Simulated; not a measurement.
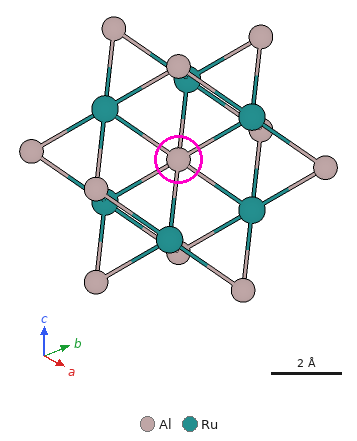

Perfect AlRu. Style: ball-and-stick. Shown: the atoms within 4.6 Å of one point, in a slice 3.4 Å thick across the line of sight, from a free direction.

Level of theory: DFT PBE, scalar-relativistic, plane waves, PAW. Settings: plane-wave cutoff 420 eV; k-point mesh 4 × 4 × 4; occupations gaussian; smearing width 0.1 eV; no spin polarisation. The cell is small and the k-mesh coarse, so the numbers are rough. The axes drawn are those of the host's conventional cell.

An aluminium atom is replaced by magnesium at the ringed place, in charge state 0. The supercell has 32 sites, and the atoms are relaxed at the host's cell.

Question: Predict the relaxed surroundings of the defect.

Answer: In the host the Al atom has 8 Ru at 2.60 Å, 6 Al at 3.00 Å; the Mg atom ends with 8 Ru at 2.65 Å, 6 Al at 2.98 Å. Of the host's atoms, a ruthenium atom moves furthest from its site, by 0.05 Å. Relaxing the atoms from the host's sites lowers the energy by 0.11 eV. At a tolerance of 0.02 Å the relaxed supercell has space group Fm-3m.

The relaxed defect, seen from the same direction:

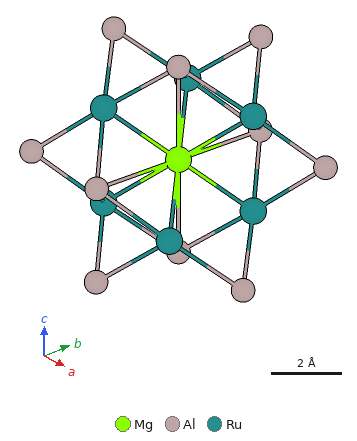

Wall times with 32 atoms in the input, where recorded: PBE single point, 10 s on 4 threads of Arm Neoverse V2; PBE relaxation, 29 s on 4 threads of Intel Xeon 6975P-C (Granite Rapids). Each time covers all that its run computed. The machines were shared, and the program was a development build.
